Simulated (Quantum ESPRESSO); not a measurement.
## Band-structure run, with input and output: Pb (part 3 of 3)

The same run, continued: Pb (1 atom in the cell); Kohn-Sham DFT of a periodic cell, LDA, spin-orbit coupling, PseudoDojo 0.4 FR PBEsol stringent, no spin polarisation (Quantum ESPRESSO 7.5); cutoff 1224.51 eV, 5×5×5 k-mesh, methfessel-paxton of 0.2 eV. The structure derives from an entry of the Crystallography Open Database.

Geometry of the input (Å; fractional positions):
```
-0.0262  2.4681  2.4696
2.4562  -0.0073  2.4507
2.4762  2.4691  -0.0272
Pb 0.0472  -0.0190  0.0101
```

The program's output, continued
```
  -126.1018-126.1018 -84.5568 -84.5568 -62.1453 -62.1453 -62.1434 -62.1434
    -5.1665  -5.1665  -5.1343  -5.1343  -2.6776  -2.6776  -2.5782  -2.5782
    -2.4875  -2.4875   5.7984   5.7984  10.9743  10.9743  12.7943  12.7943
    14.8028  14.8028  22.7364  22.7364  24.0666  24.0666  25.4959  25.4959
    28.9611  28.9611  31.6113  31.6113

          k =-0.5607-0.0002 0.2771 (  2956 PWs)   bands (ev):

  -126.1018-126.1018 -84.5568 -84.5568 -62.1453 -62.1453 -62.1432 -62.1432
    -5.1673  -5.1673  -5.1348  -5.1348  -2.6793  -2.6793  -2.5772  -2.5772
    -2.4892  -2.4892   5.7279   5.7279  11.0286  11.0286  12.7931  12.7931
    14.8149  14.8149  22.8947  22.8947  24.1022  24.1022  25.6569  25.6569
    28.6460  28.6460  31.7032  31.7034

          k =-0.4210 0.1409 0.1374 (  2948 PWs)   bands (ev):

  -126.1018-126.1018 -84.5566 -84.5566 -62.1447 -62.1447 -62.1424 -62.1424
    -5.1853  -5.1853  -5.1449  -5.1449  -2.6841  -2.6841  -2.6124  -2.6124
    -2.4990  -2.4990   4.0537   4.0537  11.8020  11.8020  15.6575  15.6575
    17.1757  17.1757  20.5210  20.5210  23.9990  23.9990  27.2631  27.2631
    27.8001  27.8001  28.9525  28.9525

          k =-0.2787 0.2826 0.2802 (  2946 PWs)   bands (ev):

  -126.1019-126.1019 -84.5566 -84.5566 -62.1451 -62.1451 -62.1417 -62.1417
    -5.1973  -5.1973  -5.1399  -5.1399  -2.7073  -2.7073  -2.6127  -2.6127
    -2.4855  -2.4855   4.2084   4.2084   9.8856   9.8856  17.7579  17.7579
    19.6970  19.6970  22.2746  22.2746  23.2499  23.2499  24.5150  24.5150
    24.8532  24.8532  29.5739  29.5741

          k =-0.1390 0.4238 0.1406 (  2957 PWs)   bands (ev):

  -126.1018-126.1018 -84.5566 -84.5566 -62.1449 -62.1449 -62.1423 -62.1423
    -5.1864  -5.1864  -5.1437  -5.1437  -2.6877  -2.6877  -2.6112  -2.6112
    -2.4938  -2.4938   4.0906   4.0906  11.6879  11.6879  15.7104  15.7104
    17.3203  17.3203  20.6550  20.6550  23.5267  23.5267  27.1595  27.1595
    27.7474  27.7474  28.5950  28.5950

          k = 0.0007 0.5649 0.0010 (  2950 PWs)   bands (ev):

  -126.1018-126.1018 -84.5568 -84.5568 -62.1454 -62.1454 -62.1430 -62.1430
    -5.1840  -5.1840  -5.1342  -5.1342  -2.6905  -2.6905  -2.6243  -2.6243
    -2.4078  -2.4078   5.2678   5.2678  11.1124  11.1124  14.7621  14.7621
    16.0842  16.0842  18.9052  18.9052  20.0813  20.0813  30.9908  30.9908
    31.3605  31.3605  32.4156  32.4156

          k =-0.5581 0.0002 0.5594 (  2960 PWs)   bands (ev):

  -126.1018-126.1018 -84.5568 -84.5568 -62.1457 -62.1457 -62.1432 -62.1432
    -5.1737  -5.1737  -5.1291  -5.1291  -2.6763  -2.6763  -2.6118  -2.6118
    -2.4291  -2.4291   6.3633   6.3633  10.2160  10.2160  12.4386  12.4386
    15.9231  15.9231  19.6752  19.6752  22.8196  22.8196  29.6958  29.6958
    30.1773  30.1773  31.0148  31.0148

          k =-0.4184 0.1414 0.4198 (  2970 PWs)   bands (ev):

  -126.1018-126.1018 -84.5567 -84.5567 -62.1455 -62.1455 -62.1425 -62.1425
    -5.1811  -5.1811  -5.1316  -5.1316  -2.6833  -2.6833  -2.5844  -2.5844
    -2.5026  -2.5026   5.3126   5.3126   9.6946   9.6946  14.3147  14.3147
    17.7188  17.7188  20.9333  20.9333  25.7676  25.7676  26.4970  26.4970
    28.3151  28.3151  29.1329  29.1329

          k =-0.1367 0.1418 0.4224 (  2954 PWs)   bands (ev):

  -126.1018-126.1018 -84.5566 -84.5566 -62.1448 -62.1448 -62.1423 -62.1423
    -5.1852  -5.1852  -5.1447  -5.1447  -2.6847  -2.6847  -2.6120  -2.6120
    -2.4978  -2.4978   4.0695   4.0695  11.7655  11.7655  15.6819  15.6819
    17.2068  17.2068  20.5521  20.5521  23.8511  23.8511  27.2151  27.2151
    27.7672  27.7672  28.8829  28.8829

          k = 0.0030 0.2829 0.2828 (  2944 PWs)   bands (ev):

  -126.1019-126.1019 -84.5566 -84.5566 -62.1441 -62.1441 -62.1423 -62.1423
    -5.1885  -5.1885  -5.1531  -5.1531  -2.6562  -2.6562  -2.6378  -2.6378
    -2.5360  -2.5360   3.3999   3.3999  12.9610  12.9610  15.0524  15.0524
    19.4505  19.4505  22.4305  22.4305  24.5539  24.5539  25.7138  25.7138
    26.2151  26.2151  26.6629  26.6629

          k = 0.1427 0.4241 0.1432 (  2959 PWs)   bands (ev):

  -126.1018-126.1018 -84.5567 -84.5567 -62.1445 -62.1445 -62.1428 -62.1428
    -5.1833  -5.1833  -5.1439  -5.1439  -2.6824  -2.6824  -2.6110  -2.6110
    -2.4963  -2.4963   4.1306   4.1306  11.8979  11.8979  15.6007  15.6007
    16.9923  16.9923  20.3650  20.3650  24.0333  24.0333  27.0360  27.0360
    27.5448  27.5448  28.7586  28.7586

          k =-0.4161-0.1406 0.7016 (  2958 PWs)   bands (ev):

  -126.1018-126.1018 -84.5568 -84.5568 -62.1453 -62.1453 -62.1434 -62.1434
    -5.1661  -5.1661  -5.1341  -5.1341  -2.6774  -2.6774  -2.5779  -2.5779
    -2.4867  -2.4867   5.8224   5.8224  10.9671  10.9671  12.8050  12.8050
    14.7974  14.7974  22.6814  22.6814  24.0173  24.0173  25.3631  25.3631
    29.0134  29.0134  31.5834  31.5834

          k =-0.2764 0.0006 0.5620 (  2955 PWs)   bands (ev):

  -126.1018-126.1018 -84.5568 -84.5568 -62.1455 -62.1455 -62.1431 -62.1431
    -5.1667  -5.1667  -5.1350  -5.1350  -2.6794  -2.6794  -2.5765  -2.5765
    -2.4890  -2.4890   5.7394   5.7394  11.0303  11.0303  12.7830  12.7830
    14.8341  14.8341  22.8481  22.8481  24.0558  24.0558  25.6042  25.6042
    28.6208  28.6208  31.7576  31.7576

          k = 0.0053 0.0010 0.5646 (  2945 PWs)   bands (ev):

  -126.1018-126.1018 -84.5568 -84.5568 -62.1453 -62.1453 -62.1431 -62.1431
    -5.1838  -5.1838  -5.1343  -5.1343  -2.6903  -2.6903  -2.6245  -2.6245
    -2.4080  -2.4080   5.2657   5.2657  11.1102  11.1102  14.7995  14.7995
    16.0555  16.0555  18.9422  18.9422  20.0511  20.0511  30.9432  30.9432
    31.3855  31.3855  32.3963  32.3965

          k = 0.1450 0.1421 0.4250 (  2951 PWs)   bands (ev):

  -126.1018-126.1018 -84.5567 -84.5567 -62.1444 -62.1444 -62.1430 -62.1430
    -5.1843  -5.1843  -5.1430  -5.1430  -2.6852  -2.6852  -2.6104  -2.6104
    -2.4924  -2.4924   4.1494   4.1494  11.8246  11.8246  15.6328  15.6328
    17.1029  17.1029  20.4712  20.4712  23.7230  23.7230  26.9407  26.9407
    27.5760  27.5760  28.4565  28.4565

          k = 0.2847 0.2833 0.2854 (  2937 PWs)   bands (ev):

  -126.1018-126.1018 -84.5567 -84.5567 -62.1446 -62.1446 -62.1427 -62.1427
    -5.1943  -5.1943  -5.1376  -5.1376  -2.7059  -2.7059  -2.6062  -2.6062
    -2.4831  -2.4831   4.3313   4.3313   9.9945   9.9945  17.5508  17.5508
    19.4566  19.4566  22.0877  22.0877  23.0544  23.0544  24.3175  24.3175
    24.6650  24.6650  29.6448  29.6450

          k =-0.2742-0.2814 0.8438 (  2953 PWs)   bands (ev):

  -126.1018-126.1018 -84.5568 -84.5568 -62.1450 -62.1450 -62.1433 -62.1433
    -5.1782  -5.1782  -5.1302  -5.1302  -2.6812  -2.6812  -2.5803  -2.5803
    -2.5013  -2.5013   5.4696   5.4696   9.7314   9.7314  14.2152  14.2152
    17.5016  17.5016  20.7428  20.7428  25.4548  25.4548  26.2662  26.2662
    28.5843  28.5843  29.0436  29.0436

          k =-0.1344-0.1402 0.7042 (  2945 PWs)   bands (ev):

  -126.1018-126.1018 -84.5568 -84.5568 -62.1455 -62.1455 -62.1436 -62.1436
    -5.1712  -5.1712  -5.1298  -5.1298  -2.6721  -2.6721  -2.6131  -2.6131
    -2.4314  -2.4314   6.4032   6.4032  10.2276  10.2276  12.5291  12.5291
    15.7113  15.7113  19.4679  19.4679  23.1634  23.1634  29.5725  29.5725
    30.0989  30.0989  31.0042  31.0043

          k =-0.5627 0.5642-0.0043 (  2948 PWs)   bands (ev):

  -126.1018-126.1018 -84.5568 -84.5568 -62.1455 -62.1455 -62.1435 -62.1435
    -5.1718  -5.1718  -5.1297  -5.1297  -2.6731  -2.6731  -2.6128  -2.6128
    -2.4309  -2.4309   6.3939   6.3939  10.2235  10.2235  12.5069  12.5069
    15.7643  15.7643  19.5197  19.5197  23.0813  23.0813  29.5794  29.5794
    30.1221  30.1221  30.9986  30.9987

          k =-0.4229 0.7054-0.1439 (  2955 PWs)   bands (ev):

  -126.1018-126.1018 -84.5568 -84.5568 -62.1451 -62.1451 -62.1437 -62.1437
    -5.1655  -5.1655  -5.1336  -5.1336  -2.6759  -2.6759  -2.5790  -2.5790
    -2.4850  -2.4850   5.8848   5.8848  10.9253  10.9253  12.8222  12.8222
    14.7639  14.7639  22.6387  22.6387  23.9420  23.9420  25.1533  25.1533
    29.2859  29.2859  31.4307  31.4307

          k =-0.2832 0.8466-0.2835 (  2961 PWs)   bands (ev):

  -126.1018-126.1018 -84.5568 -84.5568 -62.1448 -62.1448 -62.1436 -62.1436
    -5.1768  -5.1768  -5.1303  -5.1303  -2.6780  -2.6780  -2.5795  -2.5795
    -2.5049  -2.5049   5.4986   5.4986   9.7247   9.7247  14.2791  14.2791
    17.3981  17.3981  20.6174  20.6174  25.4664  25.4664  26.1715  26.1715
    28.8088  28.8088  29.1955  29.1958

          k =-0.8421 0.2819 0.2749 (  2955 PWs)   bands (ev):

  -126.1018-126.1018 -84.5568 -84.5568 -62.1449 -62.1449 -62.1434 -62.1434
    -5.1784  -5.1784  -5.1300  -5.1300  -2.6814  -2.6814  -2.5803  -2.5803
    -2.5013  -2.5013   5.4720   5.4720   9.7248   9.7248  14.1945  14.1945
    17.5233  17.5233  20.7597  20.7597  25.4798  25.4798  26.2740  26.2740
    28.6121  28.6122  29.0141  29.0142

          k =-0.7024 0.4230 0.1353 (  2956 PWs)   bands (ev):

  -126.1018-126.1018 -84.5568 -84.5568 -62.1451 -62.1451 -62.1436 -62.1436
    -5.1662  -5.1662  -5.1340  -5.1340  -2.6770  -2.6770  -2.5787  -2.5787
    -2.4866  -2.4866   5.8240   5.8240  10.9592  10.9592  12.7979  12.7979
    14.7872  14.7872  22.7615  22.7615  24.0192  24.0192  25.4070  25.4070
    29.0850  29.0850  31.4956  31.4956

          k =-0.4207 0.4234 0.1379 (  2959 PWs)   bands (ev):

  -126.1018-126.1018 -84.5567 -84.5567 -62.1454 -62.1454 -62.1426 -62.1426
    -5.1796  -5.1796  -5.1318  -5.1318  -2.6798  -2.6798  -2.5838  -2.5838
    -2.5064  -2.5064   5.3414   5.3414   9.6863   9.6863  14.3720  14.3720
    17.6230  17.6230  20.8166  20.8166  25.7173  25.7173  26.4790  26.4790
    28.5923  28.5923  29.2087  29.2087

          k =-0.2810 0.5646-0.0017 (  2957 PWs)   bands (ev):

  -126.1018-126.1018 -84.5568 -84.5568 -62.1454 -62.1454 -62.1433 -62.1433
    -5.1662  -5.1662  -5.1344  -5.1344  -2.6779  -2.6779  -2.5776  -2.5776
    -2.4873  -2.4873   5.8030   5.8030  10.9804  10.9804  12.8008  12.8008
    14.8063  14.8063  22.7044  22.7044  24.0373  24.0373  25.4269  25.4269
    28.9213  28.9213  31.6126  31.6126

          k =-0.1413 0.7057-0.1413 (  2945 PWs)   bands (ev):

  -126.1018-126.1018 -84.5568 -84.5568 -62.1454 -62.1454 -62.1436 -62.1436
    -5.1695  -5.1695  -5.1303  -5.1303  -2.6689  -2.6689  -2.6143  -2.6143
    -2.4331  -2.4331   6.4357   6.4357  10.2410  10.2410  12.5959  12.5959
    15.5424  15.5424  19.3004  19.3004  23.4137  23.4137  29.5558  29.5558
    30.0653  30.0653  30.9687  30.9688

          k =-0.7001 0.1410 0.4171 (  2959 PWs)   bands (ev):

  -126.1018-126.1018 -84.5568 -84.5568 -62.1452 -62.1452 -62.1435 -62.1435
    -5.1663  -5.1663  -5.1340  -5.1340  -2.6770  -2.6770  -2.5787  -2.5787
    -2.4867  -2.4867   5.8244   5.8244  10.9563  10.9563  12.8006  12.8006
    14.7905  14.7905  22.7036  22.7036  24.0416  24.0416  25.4127  25.4127
    29.0813  29.0813  31.5638  31.5639

          k =-0.5604 0.2822 0.2775 (  2951 PWs)   bands (ev):

  -126.1018-126.1018 -84.5567 -84.5567 -62.1453 -62.1453 -62.1427 -62.1427
    -5.1794  -5.1794  -5.1316  -5.1316  -2.6789  -2.6789  -2.5837  -2.5837
    -2.5075  -2.5075   5.3522   5.3522   9.6780   9.6780  14.3714  14.3714
    17.6111  17.6111  20.7956  20.7956  25.7344  25.7344  26.4718  26.4718
    28.7043  28.7043  29.2106  29.2108

     the Fermi energy is    12.8270 ev

!    total energy              =    -419.67252688 Ry
     estimated scf accuracy    <          7.3E-12 Ry
     smearing contrib. (-TS)   =      -0.00060000 Ry
     internal energy E=F+TS    =    -419.67192688 Ry

     The total energy is F=E-TS. E is the sum of the following terms:
     one-electron contribution =    -227.28449527 Ry
     hartree contribution      =     112.27674133 Ry
     xc contribution           =     -67.44613257 Ry
     ewald contribution        =    -237.21804038 Ry

     convergence has been achieved in   8 iterations

     Forces acting on atoms (cartesian axes, Ry/au):

     atom    1 type  1   force =     0.00000000    0.00000000    0.00000000

     Total force =     0.000000     Total SCF correction =     0.000000

     Computing stress (Cartesian axis) and pressure

          total   stress  (Ry/bohr**3)                   (kbar)     P=      -25.02
  -0.00015952   0.00000601   0.00004204          -23.47        0.88        6.18
   0.00000601  -0.00017563   0.00000770            0.88      -25.84        1.13
   0.00004204   0.00000770  -0.00017506            6.18        1.13      -25.75

=------------------------------------------------------------------------------=
   JOB DONE.
=------------------------------------------------------------------------------=
```

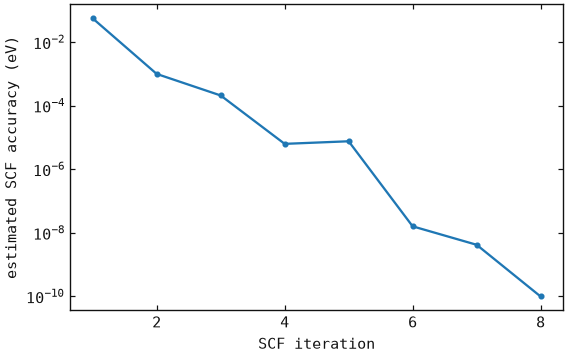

Fig. 1: Convergence of the self-consistent field: estimated SCF accuracy against the iteration. The field takes 8 iterations in all.

Summary

```csv
quantity,value
outcome,converged
space group (tolerance 0.01 Å),C2/m (12)
electrons treated,22
free energy,−5709.9356 eV
Fermi energy,12.827 eV
gap on the k-point mesh,none (metallic)
pressure,−2.50 GPa
largest force (length of the vector),under 0.001 eV/Å
wall time,2.5 min
peak memory,0.3 GiB
```

Remarks

Further notes kept with the run: potentials made for another functional. Points of doubt noted for this run: coarse mesh; potentials made for another functional.

Hardware used: one thread of Intel Xeon 6985P-C (Granite Rapids). The host was shared with other jobs.
